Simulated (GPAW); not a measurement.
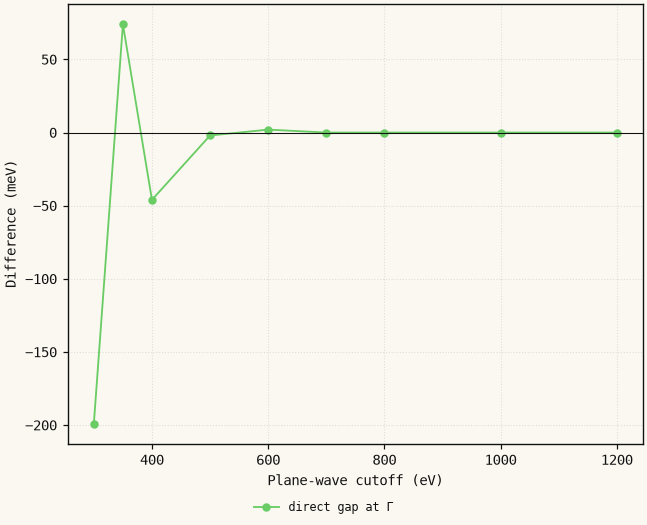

Gaps of cubic perovskite-type BaTiO$_{3}$, space group Pm-3m (No. 221), 5 atoms in the cell (cubic a = 4.006 Å) as the plane-wave cutoff is raised, all else fixed. The plot shows differences from the last run. The cell is at −8 GPa in LDA. Method: LDA, the program's PAW data sets (release 1.2.1) made for this functional, no spin polarisation, no spin-orbit coupling, 5×5×5 k mesh, Fermi-Dirac smearing of 0.05 eV (GPAW 26.7.0).

Question: Which plane-wave cutoff is enough for 10 meV?

Answer: The direct gap at Γ starts −199 meV from the last run and stays within 10 meV of it from 500 eV on.

| plane-wave cutoff | direct gap at Γ (eV) |
| --- | --- |
| 300 eV | 1.624 |
| 350 eV | 1.897 |
| 400 eV | 1.777 |
| 500 eV | 1.821 |
| 600 eV | 1.825 |
| 700 eV | 1.823 |
| 800 eV | 1.823 |
| 1000 eV | 1.823 |
| 1200 eV | 1.823 |

LDA, GGA and most meta-GGA functionals understate gaps. BaTiO3 is cubic only at high temperature; at room temperature it is distorted.

Timing: 9 timed runs behind this needed 9.6 to 50 s of wall time each (median 17 s), on one thread of Arm Neoverse V1. The hosts were shared, so the times are rough.
